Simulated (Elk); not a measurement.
## A series of single points on GaN

System: GaN (Fm-3m, 2 atoms in the cell).
Method: Kohn-Sham DFT of a periodic cell, LDA, APW+lo converged, no spin polarisation (Elk 11.2.3 (patched build)).

The 7 runs differ only in the geometry, by an even scaling of the cell at fixed fractional positions. The structure derives from a Materials Project entry.

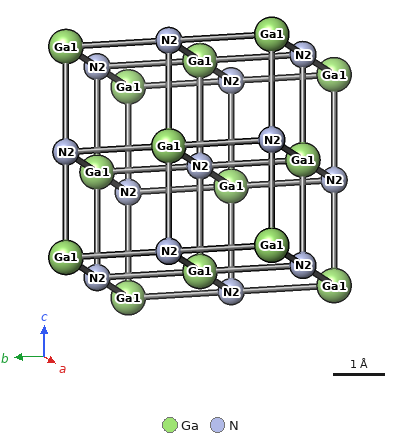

Figure 1. The structure of run 4 (ball-and-stick view of the cell 4 times as large as that of the calculation, set on its symmetry axes, seen at an oblique angle; atoms are numbered from 1 in the order of the input). An atom can appear more than once, as a periodic image.

**Input of run 4**
```
tasks
  0

xctype
  3

rgkmax
  10.0

gmaxvr
  20.0

lmaxapw
  10

lmaxo
  8

nrmtscf
  1.5

nxlo
  2

lorbcnd
  .true.

nempty
  8

epspot
  1e-06

epsengy
  1e-05

maxscl
  120

stype
  3

swidth
  0.001837466

tforce
  .true.

sppath
  './'

avec
  0.00000000000 4.03500936172 4.03500936172
  4.03500936172 0.00000000000 4.03500936172
  4.03500936172 4.03500936172 0.00000000000

atoms
  2
  'Ga.in'
  1
  0.0000000000 0.0000000000 0.0000000000   0.000 0.000 0.000
  'N.in'
  1
  0.5000000000 0.5000000000 0.5000000000   0.000 0.000 0.000

ngridk
  11 11 11
```

Command:
```bash
OMP_NUM_THREADS=2 elk
```

Run 6 has the same physical settings and fractional positions; its lattice vectors (Å) are:
```
   0.000000    2.163333    2.163333
   2.163333    0.000000    2.163333
   2.163333    2.163333    0.000000
```

**Results, with one run withheld**

| run | volume per atom (Å³) | free energy per atom, from the lowest run given (meV) | gap on the mesh (eV) |
| --- | --- | --- | --- |
| 1 | 9.151 | 0.00 | 0.72 |
| 2 | 9.346 | 3.22 | 0.59 |
| 3 | 9.540 | 12.14 | 0.46 |
| 4 | 9.735 | 26.12 | 0.34 |
| 5 | 9.930 | 44.54 | 0.22 |
| 6 | 10.124 | ? | ? |
| 7 | 10.319 | 92.49 | 0.00 |

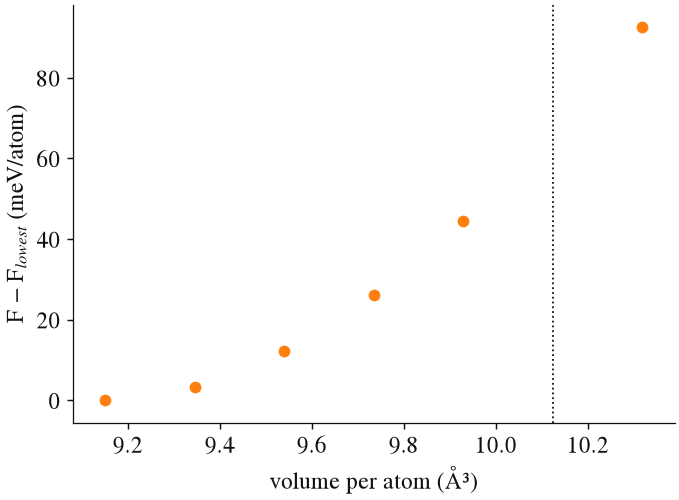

Figure 2. Free energy per atom of the runs given; the dotted line marks run 6.

Fit the runs given and predict run 6.

A cubic polynomial in V^(−2/3) (the Birch–Murnaghan form), fitted to the 6 runs given, misses them by at most 0.01 meV per atom. With x = V^(−2/3) − 0.22051 Å⁻², it reads F = 19.984 − 4881 x + 2.9254e+05 x² + 6.6822e+05 x³ (meV per atom). At run 6 it gives 66.75 meV per atom, and the run itself gives 66.83. The fit has no minimum inside this range. The gap on the mesh goes, without turning, from 0.72 eV in run 1 to 0.00 eV in run 7; run 6 has 0.11 eV. These are gaps of this functional on this mesh, which can miss the band edges; they aren't the measured gap.

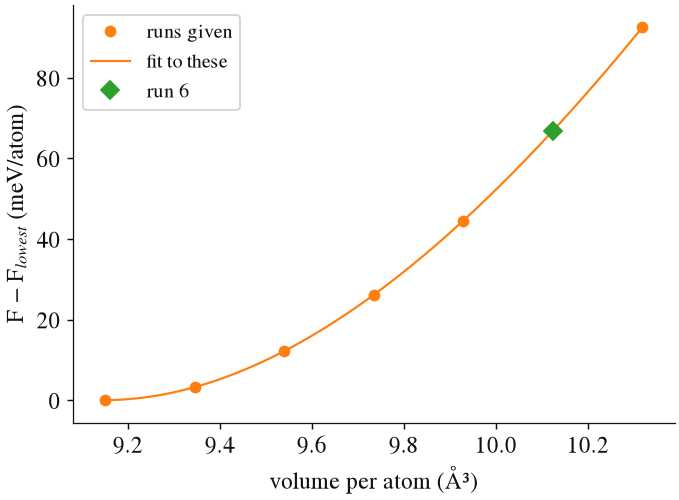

Figure 3. The fit and the withheld run.

**End of the output (run 6)**
```
[...]

Charges :
 core                        :    20.00000000
 valence                     :    18.00000000
 interstitial                :    2.977732065
 muffin-tins (core leakage)
  species : 1 (Ga)
   atom 1                    :    29.09904658     (  0.2868924587E-02)
  species : 2 (N)
   atom 1                    :    5.923221354     (  0.6153333645E-06)
 total in muffin-tins        :    35.02226793
 total calculated charge     :    37.99707812
 total charge                :    38.00000000
 error                       :   0.2921884749E-02

┌──────────────────────────────┐
│ Self-consistent loop stopped │
└──────────────────────────────┘

Warning : core states of species 1 leak from the muffin-tin :   0.2868924587E-02

Wrote STATE.OUT

Forces :
 species :    1 (Ga)
  atom :    1
   Hellmann-Feynman          :     0.00000000    0.00000000    0.00000000
   IBS                       :    -0.00000000   -0.00000000   -0.00000000
   total force               :    -0.00000000    0.00000000   -0.00000000
   total magnitude           :     0.00000000
 species :    2 (N)
  atom :    1
   Hellmann-Feynman          :    -0.00000000    0.00000000    0.00000000
   IBS                       :     0.00000000   -0.00000000   -0.00000000
   total force               :     0.00000000   -0.00000000    0.00000000
   total magnitude           :     0.00000000
```

Warnings of the run: core states of species 1 leak from the muffin-tin.

Cost: 7 timed runs behind this (LDA equation of state; inputs of 2 atoms) needed 49 to 56 s of wall time each (median 52 s), on 2 threads of Arm Neoverse V1. The hosts were shared with other jobs, which can slow a run.
